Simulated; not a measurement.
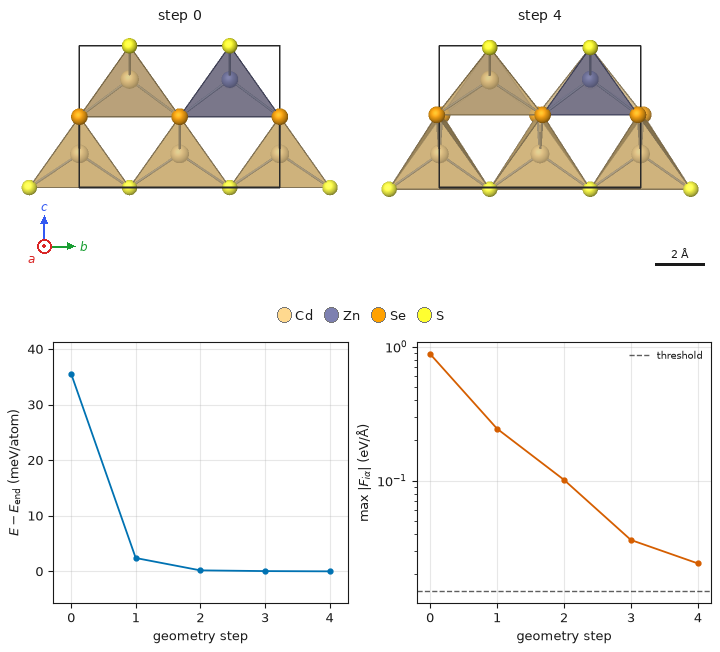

First and last geometry of a relaxation of crystalline ZnCd₃Se₂S₂ (set up in Cmm2), with the history of the run. The picture is a polyhedral view of the conventional cell (2 times the calculation's cell), seen along the a axis. Lengths and directions refer to the drawn axes.

Case: 3 of 4 Zn sites taken by Cd, cell and atoms relaxed.

The calculation used DFT PBEsol, scalar-relativistic, plane waves, PAW. Settings: plane-wave cutoff 420 eV; k-point mesh 6 × 6 × 6; occupations gaussian; smearing width 0.02 eV; no spin polarisation; cell and atoms relaxed; force threshold 0.015 eV/Å; at most 60 steps.

Read the history and describe the run.

Answer. The run was cut off at its time limit before it had confirmed the relaxation, so the last structure need not be the relaxed one. Over 4 geometry steps the energy falls by 35.6 meV per atom. Largest force component: 0.88 eV/Å at the start, 0.024 eV/Å at the end. The pressure goes from 0.60 to −0.01 GPa. The largest moves relative to the cell, 0.13 Å, are those of Se atoms. By element the largest moves are Se 0.13 Å, S 0.12 Å, Cd 0.02 Å, Zn 0.01 Å. The volume changes by −0.2 %, with a 8.257 → 8.219 Å (−0.5 %), b 8.257 → 8.286 Å (+0.3 %), c 5.838 → 5.836 Å (0.0 %). Near-neighbour distances that change, for instance: S–Zn 2.486 → 2.349 Å, Se–Zn 2.571 → 2.450 Å, Cd–S 2.486 → 2.538 Å, Cd–Se 2.571 → 2.615 Å. Bond angles that change, for instance: Se–Cd–Se 106.8° → 113.4°, Se–Cd–S 109.4° → 114.8°, S–Cd–S 112.3° → 116.3°. The space group stays Cmm2 (No. 35). Cost: 10 min on 1 thread of AMD EPYC 7R43 64-Core Processor (Zen 3) (shared host), peak memory 0.81 GiB.
